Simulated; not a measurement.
**Single-point calculation, with input and output: Sn15O16 (charge −1) (part 2 of 2)**

The same run, continued: Sn15O16 (defect cell, 31 atoms in the cell, total charge −1); DFT, PBE, plane waves, PAW, spin-polarised; cutoff 420 eV, 1×1×1 k-mesh, Gaussian smearing of 0.02 eV, collinear spins. The structure derives from a Materials Project entry. Some settings of this run were made unusual or wrong on purpose.

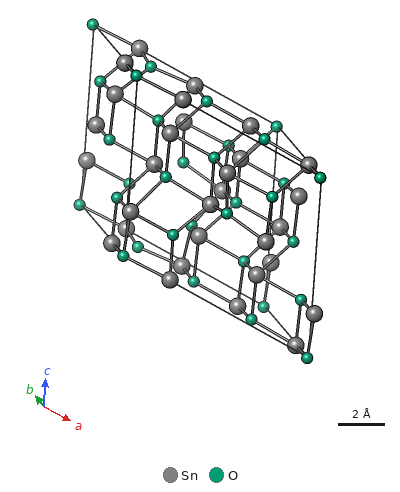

**Figure 1.** The structure as given in the input (ball-and-stick view of the cell of the calculation, seen slightly off an axis).

## Output, continued
```
Per-site moments (μB) at R_I (Å): [(0.01217316099320401, 0.8748008048355326), (0.012173160993204098, 0.8748008048355326), (0.012173160993204138, 0.8748008048355326), (0.010202451459326148, 0.9143522305775189), (0.010202451459325976, 0.9143522305775187), (0.013343740449141592, 0.9287040655585951), (0.012173160993204118, 0.8748008048355327), (0.010376893644327806, 0.914780470842419), (0.010376893644327628, 0.9147804708424189), (0.010376893644327723, 0.914780470842419), (0.014426127463992062, 0.8842151013569399), (0.014426127463992201, 0.8842151013569404), (0.01037689364432788, 0.9147804708424192), (0.014426127463992177, 0.8842151013569399), (0.014426127463992156, 0.8842151013569401), (0.03484962039051357, 0.9287040655585953), (0.027032988385667898, 0.9143522305775187), (0.03484962039051348, 0.9287040655585956), (0.029245088394231497, 0.8748008048355326), (0.027032988385668043, 0.9143522305775195), (0.02703298838566799, 0.9143522305775191), (0.029245088394231553, 0.8748008048355326), (0.027032988385667988, 0.9143522305775191), (0.027032988385667832, 0.9143522305775189), (0.02703298838566786, 0.9143522305775189), (0.034849620390513536, 0.9287040655585953), (0.029245088394231428, 0.8748008048355326), (0.03484962039051347, 0.9287040655585951), (0.02924508839423139, 0.8748008048355327), (0.027032988385667936, 0.9143522305775189), (0.02703298838566787, 0.9143522305775189)]
Free energy (F): -99432.613177 eV
Harris-Foulkes:  -99432.613177 eV  (|F-HF|=1.22e-8)
Internal energy: -99432.613090 eV  (E = F + TS)
E sigma→0 (E₀):  -99432.613133 eV
Entropy (-TS):   -0.000087 eV (-0.003 meV/atom)
Fermi energy:    8.117016 eV
--- Per-component energies (eV) ---
  E_band       = -1875.368084
  E_kinetic    = 5601.956888
  E_local      = -24185.737750  (includes V_loc(G=0)·N_el)
  E_nonlocal   = 290.574666
  E_hartree    = 12636.289470
  E_xc         = -6921.403899
  E_vxc        = -2949.024267  (∫ρ·V_xc dr)
  E_paw        = -64579.202442  (= ΣΔE_a)
  E_vpaw       = -5905.752846  (= ΣTr[D̂ρ^β])
  E_aug_tail   = 0.038602  (compensation charges beyond the density's cutoff)
  E_ewald      = -22275.128625
  E_smearing   = -0.000087  (= −TS)
  E_closure    = -0.000000  (closes the sum)
  E_deformation_potential = -13.513349  (in the stress; not in F)
  Σ components = -99432.613177   (vs F -99432.613177, Δ=0.00e0)
--- Forces (eV/Å), atoms counted from 1 ---
  atom   1  Sn     0.00000000     0.05381921    -0.17269177
  atom   2  Sn     0.05381921     0.00000000    -0.17269177
  atom   3  Sn    -0.05381921    -0.00000000    -0.17269177
  atom   4  Sn    -0.00000000    -0.00000000    -0.08769650
  atom   5  Sn    -0.00000000    -0.00000000    -0.08769650
  atom   6  Sn     0.00000000     0.00000000    -0.15124310
  atom   7  Sn     0.00000000    -0.05381921    -0.17269177
  atom   8  Sn     0.05996632     0.05996632     0.15678509
  atom   9  Sn     0.05996632    -0.05996632     0.15678509
  atom  10  Sn    -0.05996632     0.05996632     0.15678509
  atom  11  Sn     0.03142637    -0.03142637     0.08587439
  atom  12  Sn     0.03142637     0.03142637     0.08587439
  atom  13  Sn    -0.05996632    -0.05996632     0.15678509
  atom  14  Sn    -0.03142637    -0.03142637     0.08587439
  atom  15  Sn    -0.03142637     0.03142637     0.08587439
  atom  16  O     -0.04425857     0.00000000     0.02984645
  atom  17  O      0.00601751     0.07233361    -0.03622253
  atom  18  O      0.04425857     0.00000000     0.02984645
  atom  19  O     -0.04544789     0.00000000     0.05428503
  atom  20  O     -0.00601751    -0.07233361    -0.03622253
  atom  21  O     -0.00601751     0.07233361    -0.03622253
  atom  22  O      0.04544789     0.00000000     0.05428503
  atom  23  O      0.00601751    -0.07233361    -0.03622253
  atom  24  O     -0.07233361    -0.00601751    -0.03622253
  atom  25  O      0.07233361     0.00601751    -0.03622253
  atom  26  O     -0.00000000     0.04425857     0.02984645
  atom  27  O     -0.00000000    -0.04544789     0.05428503
  atom  28  O     -0.00000000    -0.04425857     0.02984645
  atom  29  O     -0.00000000     0.04544789     0.05428503
  atom  30  O      0.07233361    -0.00601751    -0.03622253
  atom  31  O     -0.07233361     0.00601751    -0.03622253
  max |Σ_I F_I| component: 1.96e-5 eV/Å
--- Band table (eV) ---
  k-point 0 ↑: bands = ["-13.8165", "-13.7647", "-13.7647", "-13.7261", "-13.7023", "-13.6938", "-13.6938", "-13.6473", "-13.6343", "-13.6328", "-13.6328", "-13.5812", "-13.5590", "-13.5590", "-13.5548", "-13.5362", "-13.5197", "-13.5089", "-13.4855", "-13.4855", "-13.4515", "-13.4451", "-13.4425", "-13.4425", "-13.4399", "-13.4096", "-13.3986", "-13.3844", "-13.3844", "-13.3842", "-13.3824", "-13.3824", "-13.3785", "-13.3726", "-13.3661", "-13.3661", "-13.3578", "-13.3387", "-13.3387", "-13.3283",
      "-13.3274", "-13.3202", "-13.3193", "-13.3193", "-13.3092", "-13.3070", "-13.2996", "-13.2890", "-13.2890", "-13.2795", "-13.2666", "-13.2666", "-13.2638", "-13.2521", "-13.2456", "-13.2455", "-13.2449", "-13.2449", "-13.2449", "-13.2313", "-13.2240", "-13.2240", "-13.2161", "-13.2138", "-13.1997", "-13.1875", "-13.1875", "-13.1831", "-13.1831", "-13.1783", "-13.1733", "-13.1501", "-13.1325", "-13.1325", "-13.1254", "-11.6420", "-10.9758", "-10.8964", "-10.8964", "-10.7167",
      "-10.3546", "-10.2856", "-10.2856", "-10.0830", "-10.0830", "-9.9740", "-9.6748", "-9.6464", "-9.4850", "-9.4850", "-9.0897", "-0.6157", "-0.5874", "-0.3587", "-0.2303", "-0.2303", "0.2325", "0.6944", "0.8789", "0.8789", "0.8982", "1.2604", "1.4575", "1.4575", "1.4822", "1.7836", "1.7895", "1.8725", "1.8725", "2.0945", "2.3687", "2.3687", "3.2782", "3.2782", "3.3763", "3.4303", "3.4314", "3.4314", "3.4458", "3.5704",
      "3.5704", "3.6168", "3.6706", "3.6912", "3.8277", "3.8703", "3.8703", "4.2670", "4.6293", "4.6481", "4.6481", "4.8944", "5.3271", "5.3271", "5.5783", "5.6113", "5.7303", "5.7303", "5.7678", "5.7871", "5.8308", "5.8308", "5.8975", "6.1731", "6.1961", "6.1964", "6.2327", "6.2327", "6.2724", "6.4592", "6.4646", "6.4646", "6.5966", "8.0729", "8.7614", "8.7614", "9.8817", "9.9176", "10.2475", "10.2475",
      "10.3801", "10.8209", "10.9858", "10.9858", "11.0246", "11.0526", "11.4010", "11.6280", "11.6313", "11.6313", "11.8081", "11.8081", "11.8994", "12.2938", "12.8161", "12.9692", "13.1842", "13.1842", "13.5098", "13.5098", "13.5936", "13.7085", "13.7592", "13.8334", "13.8334", "13.9411"]
  k-point 0 ↓: bands = ["-13.8061", "-13.7529", "-13.7529", "-13.7146", "-13.6920", "-13.6823", "-13.6823", "-13.6358", "-13.6218", "-13.6211", "-13.6211", "-13.5728", "-13.5473", "-13.5473", "-13.5417", "-13.5261", "-13.5087", "-13.5017", "-13.4776", "-13.4776", "-13.4451", "-13.4391", "-13.4361", "-13.4361", "-13.4332", "-13.4027", "-13.3890", "-13.3749", "-13.3749", "-13.3747", "-13.3744", "-13.3744", "-13.3721", "-13.3642", "-13.3570", "-13.3570", "-13.3486", "-13.3307", "-13.3307", "-13.3206",
      "-13.3200", "-13.3126", "-13.3112", "-13.3112", "-13.3030", "-13.2976", "-13.2921", "-13.2799", "-13.2799", "-13.2697", "-13.2564", "-13.2564", "-13.2529", "-13.2424", "-13.2365", "-13.2343", "-13.2341", "-13.2338", "-13.2338", "-13.2205", "-13.2137", "-13.2137", "-13.2051", "-13.2047", "-13.1882", "-13.1763", "-13.1763", "-13.1712", "-13.1712", "-13.1666", "-13.1611", "-13.1380", "-13.1204", "-13.1204", "-13.1133", "-11.5992", "-10.9377", "-10.8541", "-10.8541", "-10.6706",
      "-10.3120", "-10.2450", "-10.2450", "-10.0362", "-10.0362", "-9.9303", "-9.6334", "-9.5971", "-9.4406", "-9.4406", "-9.0443", "-0.5921", "-0.5646", "-0.3309", "-0.1988", "-0.1988", "0.2648", "0.7324", "0.9093", "0.9093", "0.9372", "1.2911", "1.4876", "1.4876", "1.5052", "1.8143", "1.8255", "1.9016", "1.9016", "2.1330", "2.3920", "2.3920", "3.3460", "3.3460", "3.3961", "3.4804", "3.4935", "3.4935", "3.5052", "3.6130",
      "3.6130", "3.6533", "3.7110", "3.7467", "3.8734", "3.9086", "3.9086", "4.2978", "4.6521", "4.6734", "4.6734", "4.9777", "5.3538", "5.3538", "5.6051", "5.6404", "5.7660", "5.7660", "5.8084", "5.8279", "5.8632", "5.8632", "5.9210", "6.2019", "6.2399", "6.2400", "6.2743", "6.2743", "6.3276", "6.5182", "6.5264", "6.5264", "6.6359", "8.1611", "8.7753", "8.7753", "9.9083", "9.9483", "10.2724", "10.2724",
      "10.4094", "10.8623", "11.0302", "11.0302", "11.0568", "11.0937", "11.4335", "11.6644", "11.6644", "11.6659", "11.8361", "11.8361", "11.9259", "12.3329", "12.8346", "12.9918", "13.2061", "13.2061", "13.5448", "13.5448", "13.6163", "13.7231", "13.7973", "13.8586", "13.8586", "13.9759"]
```

Time and hardware: the run behind this (31 atoms in its input) took 14 s of wall time on 4 threads of Intel Xeon at 2.5 GHz (Skylake/Cascade Lake), with a peak memory of 1 GiB. The command was `dft run input.yaml --threads 4 --pin off --max-ram 10240MiB --backend cpu --events-out ev --progress --plain --runs-dir out`. The host was shared, and the program was a development build.
